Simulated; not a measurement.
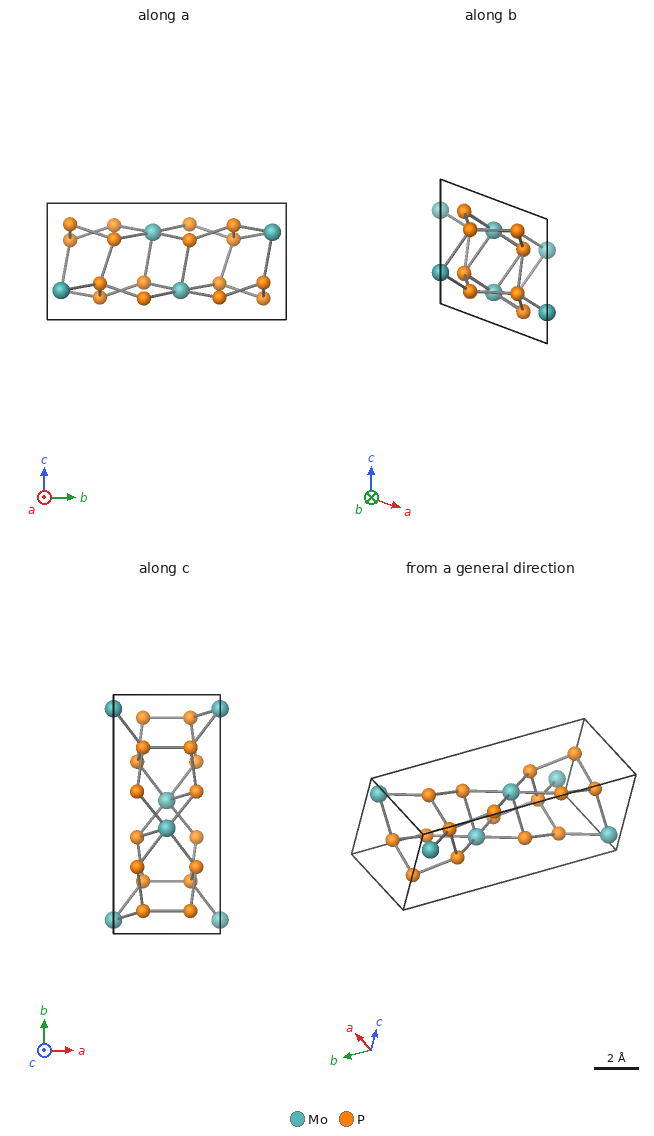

Figure: ball-and-stick view along the a axis, along the b axis, along the c axis and from a general direction. The conventional unit cell is drawn as a box.

Treated as bonds: Mo–P up to 3.02 Å, P–P up to 2.48 Å (cut-off distances).

Question: What composition does the cell have?

Answer: MoP₄. The cell holds 4 Mo, 16 P, counting shared atoms by their share.

Question: Give the crystal system and centring.

Answer: Base-centred monoclinic.

Question: What space-group symmetry does the structure have?

Answer: C2/c (No. 15), with Mo on 4e, P on 8f and P on 8f.

Question: How do the bonded atoms link up through the crystal?

Answer: The bonds build a three-dimensional framework.

Its origin is a structure as deposited in the Crystallography Open Database. The geometry comes from a coarse first relaxation with DFT PBEsol, scalar-relativistic, plane waves, PAW.

Cost: a run of the PBEsol cell relaxation behind this (10 atoms in its input) needed 31 s of wall time on 2 threads of Arm Neoverse V2, with a peak memory of 0.52 GiB. The host was shared, so the time is rough. The program was a development build.
